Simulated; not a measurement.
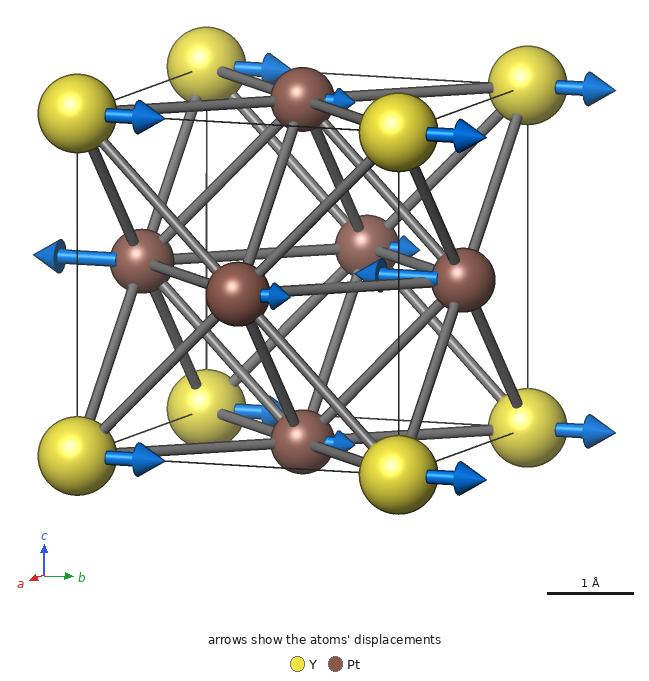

Lattice vibrations of crystalline YPt₃ relaxed at 6 GPa, at the zone centre. The optical levels lie at 132 (×3), 136 (×3), 215 (×3) cm⁻¹. One mode is drawn. The blue arrows are the displacements of the atoms (eigenvector over the root of the mass), of arbitrary overall length and sign. Style: ball-and-stick. Shown: the cell of the calculation, slightly off an axis.

Computed with DFT PBEsol, scalar-relativistic, plane waves, PAW. Set-up: plane-wave cutoff 420 eV; k-point mesh 10 × 10 × 10; occupations fermi dirac; smearing width 0.15 eV; target pressure 6 GPa; no spin polarisation.

The frequencies depend somewhat on the k-mesh and the smearing.

Q: To which level does it belong?

A: The level at 136 cm⁻¹. This is the T₁u mode (triply degenerate; one member of the set is drawn), optical level 2 of 3, counted from below, infrared-active by symmetry. All motion is along b; the kinetic energy is shared as Pt 85 %, Y 15 %. In this calculation the crystal has no gap, so free carriers would screen its infrared response.

Timing: the PBEsol phonon run behind this took 3.1 min on one thread of Arm Neoverse V2, with a peak memory of 1.7 GiB. The command was `dft run input.yaml --threads 1 --pin off --max-ram 3072MiB --backend cpu --events-out ev --progress --plain --runs-dir out`. The host was shared, so the time is rough. The program was a development build.
